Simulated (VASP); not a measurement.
**Energy of LaTe along an even scaling of the cell**

System: LaTe (Pm-3m, 2 atoms in the cell).
Method: Kohn-Sham DFT of a periodic cell, PBE, VASP PAW PBE potentials, recommended, no spin polarisation (VASP 6.6.1).

The 7 runs differ only in the geometry, by an even scaling of the cell at fixed fractional positions. The structure derives from a Materials Project entry.

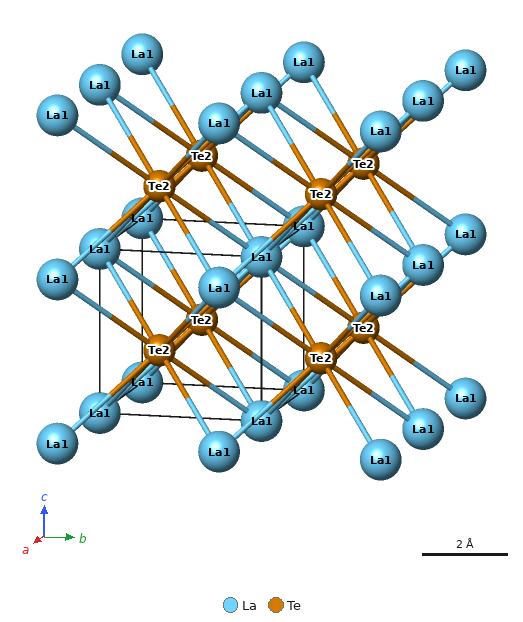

Figure 1. The structure of run 4 (ball-and-stick view of the cell of the calculation, repeated 2 × 2 × 2, seen slightly off an axis; atoms are numbered from 1 in the order of the input).

### INCAR of run 4
```
ALGO     = Normal         # electronic algorithm
EDIFF    = 1E-7           # SCF threshold, eV
ENCUT    = 520            # plane-wave cutoff, eV
GGA      = PE             # functional
ISIF     = 2              # what is computed and relaxed
ISMEAR   = -1             # smearing method
LASPH    = T              # aspherical terms in the spheres
LCHARG   = F              # write CHGCAR
LREAL    = F              # projectors in reciprocal space
LWAVE    = F              # write WAVECAR
NBANDS   = 16             # bands
NELM     = 80             # most SCF steps
PREC     = Accurate       # precision mode
SIGMA    = 0.05           # smearing width, eV
```

### KPOINTS of run 4
```
k-points
0
Gamma
  7 7 7
```

### POSCAR of run 4
```
LaTe
1.0
    3.9360920000      0.0000000000      0.0000000000
    0.0000000000      3.9360920000      0.0000000000
    0.0000000000      0.0000000000      3.9360920000
La Te
1 1
Direct
    0.0000000000      0.0000000000      0.0000000000
    0.5000000000      0.5000000000      0.5000000000
```

Command:
```bash
cat potpaw_PBE.64/La/POTCAR potpaw_PBE.64/Te/POTCAR > POTCAR
mpirun -np 1 vasp_std > vasp.out
```

Run 3 has the same physical settings and fractional positions; its lattice vectors (Å) are:
```
   3.909674    0.000000    0.000000
   0.000000    3.909674    0.000000
   0.000000    0.000000    3.909674
```

### Results, with one run withheld

```csv
run,volume per atom (Å³),"free energy per atom, from the lowest run given (meV)",pressure (GPa)
1,28.661,23.56,4.21
2,29.271,10.41,2.70
3,29.881,?,?
4,30.491,0.00,0.11
5,31.100,1.68,−0.99
6,31.710,7.34,−1.99
7,32.320,16.59,−2.88
```

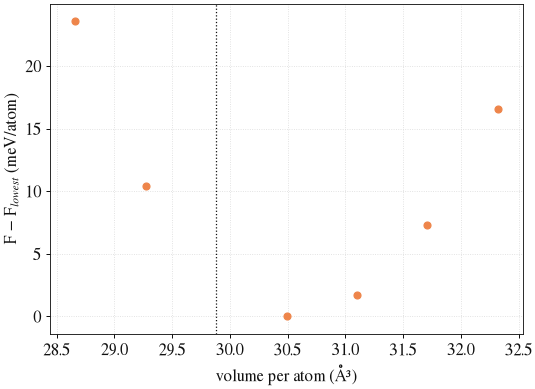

Figure 2. Free energy per atom of the runs given; the dotted line marks run 3.

What should run 3 give?

A cubic polynomial in V^(−2/3) (the Birch–Murnaghan form), fitted to the 6 runs given, misses them by under 0.01 meV per atom. With x = V^(−2/3) − 0.10234 Å⁻², it reads F = −0.022964 + 47.555 x + 1.1799e+06 x² + 1.7922e+06 x³ (meV per atom). At run 3 it gives 2.74 meV per atom, and the run itself gives 2.74. The slope of the fit gives a pressure −dF/dV of 1.34 GPa there, and the run prints 1.33 GPa. The fit has its minimum at 30.553 Å³ per atom, where V d²F/dV² gives 57.6 GPa: the bulk modulus at this level, since symmetry fixes the shape and the positions.

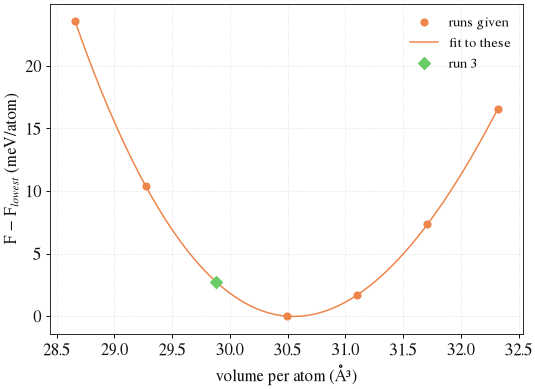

Figure 3. The fit and the withheld run.

### OSZICAR and lines of OUTCAR (run 3)
```
N       E                     dE             d eps       ncg     rms          rms(c)
DAV:   1     0.133257507224E+03    0.13326E+03   -0.58890E+03   640   0.129E+03
DAV:   2     0.380900670042E+01   -0.12945E+03   -0.11625E+03   816   0.191E+02
DAV:   3    -0.101238955826E+02   -0.13933E+02   -0.13532E+02   896   0.934E+01
DAV:   4    -0.109315158530E+02   -0.80762E+00   -0.80325E+00  1176   0.175E+01
DAV:   5    -0.109488656143E+02   -0.17350E-01   -0.17334E-01   784   0.247E+00    0.407E+00
DAV:   6    -0.109389442333E+02    0.99214E-02   -0.54236E-02  1144   0.227E+00    0.246E+00
DAV:   7    -0.109491127726E+02   -0.10169E-01   -0.73345E-02   880   0.197E+00    0.387E-01
DAV:   8    -0.109502664139E+02   -0.11536E-02   -0.73827E-03  1240   0.831E-01    0.206E-01
DAV:   9    -0.109502210316E+02    0.45382E-04   -0.56795E-04  1024   0.268E-01    0.307E-02
DAV:  10    -0.109502036554E+02    0.17376E-04   -0.11498E-04  1152   0.121E-01    0.917E-03
DAV:  11    -0.109502050085E+02   -0.13531E-05   -0.36820E-06   928   0.188E-02    0.318E-03
DAV:  12    -0.109502050600E+02   -0.51484E-07   -0.35684E-07   984   0.531E-03
   1 F= -.10950205E+02 E0= -.10939285E+02  d E =-.218400E-01
[... from OUTCAR:]
  free energy    TOTEN  =       -10.95020506 eV
  energy without entropy =      -10.92836502  energy(sigma->0) =      -10.93928504
 E-fermi :   9.3180     XC(G=0): -10.1252     alpha+bet :-15.5027
  free  energy   TOTEN  =       -10.9502050600 eV
  energy  without entropy=      -10.9283650156  energy(sigma->0) =      -10.93928504
```

Wall times with 2 atoms in the input: PBE single point, 25 s; PBE equation of state (5 runs), 23 to 31 s each. They ran on one MPI rank of AMD EPYC 7R43 (Zen 3). The times give a sense of scale, and aren't a controlled comparison. The hosts were shared with other jobs.
